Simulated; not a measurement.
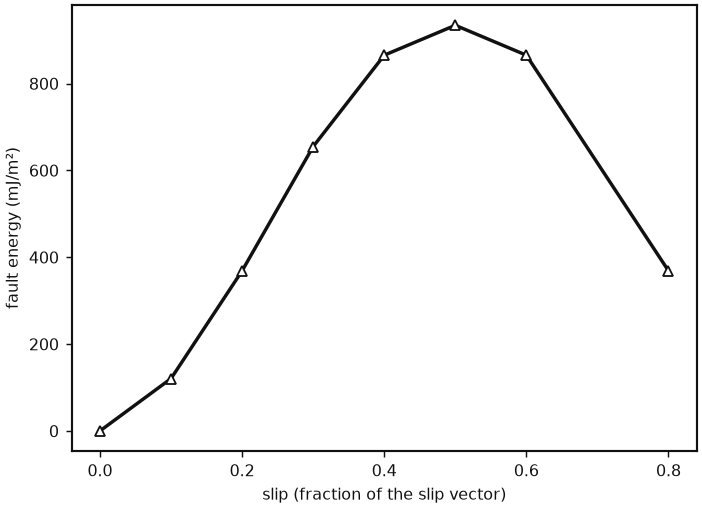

The picture above shows the fault energy against slip for Ta, space group Im-3m (No. 229).

Structure:
```yaml
crystal:
  lattice:
    - [-1.65229, 1.65229, -1.65229]
    - [-1.65229, -1.65229, 1.65229]
    - [0.00000, 6.60915, 6.60915]
  atoms:
    - { symbol: Ta, position: [0.00000, 0.00000, 0.87500] }
    - { symbol: Ta, position: [0.50000, 0.50000, 0.12500] }
    - { symbol: Ta, position: [0.00000, 0.00000, 0.37500] }
    - { symbol: Ta, position: [0.50000, 0.50000, 0.62500] }
```

How it was computed, with an electronic-structure code: rigid slide of a crystal across a plane by tilting cell vector c, one fault a cell, unrelaxed, by plane-wave density functional theory with PAW datasets, free energies less that of the undisturbed cell; scalar-relativistic. Level: r2SCAN, no spin polarisation.

- wave cutoff: 500 eV
- k mesh: 22×22×7
- occupations: Gaussian
- smearing width: 0.15 eV
- k shift: (0, 0, 0) (mesh steps)
- start: relaxed
- height of the cut: 0 (fraction of cell vector c)
- slip vector: (1, 0) (multiples of cell vectors a and b)

The points at slip 0.6 and 0.8 follow from computed ones by symmetry.

From this curve and the settings, what does the calculation give for the shear traction at the same points?

The shear traction goes from 0.00 GPa at slip 0.0 to −9.79 GPa at 0.8, not monotonically, with a high of 9.79 GPa at 0.2.

| slip (fraction of the slip vector) | shear traction (GPa) |
| --- | --- |
| 0.0 | 0.00 |
| 0.1 | 7.36 |
| 0.2 | 9.79 |
| 0.3 | 9.38 |
| 0.4 | 4.96 |
| 0.5 | 0.00 |
| 0.6 | −4.96 |
| 0.8 | −9.79 |

Timing: 6 of the runs behind this (r2SCAN single point; inputs of 4 atoms) took 28 to 95 s of wall time each (median 73 s), on 2 threads of AMD EPYC 9R45 (Zen 5). Launch command: `dft run input.yaml --threads 2 --pin off --max-ram 5120MiB --backend cpu --events-out ev --progress --plain --runs-dir out`. The hosts were shared, so the times are rough. The program was a development build.
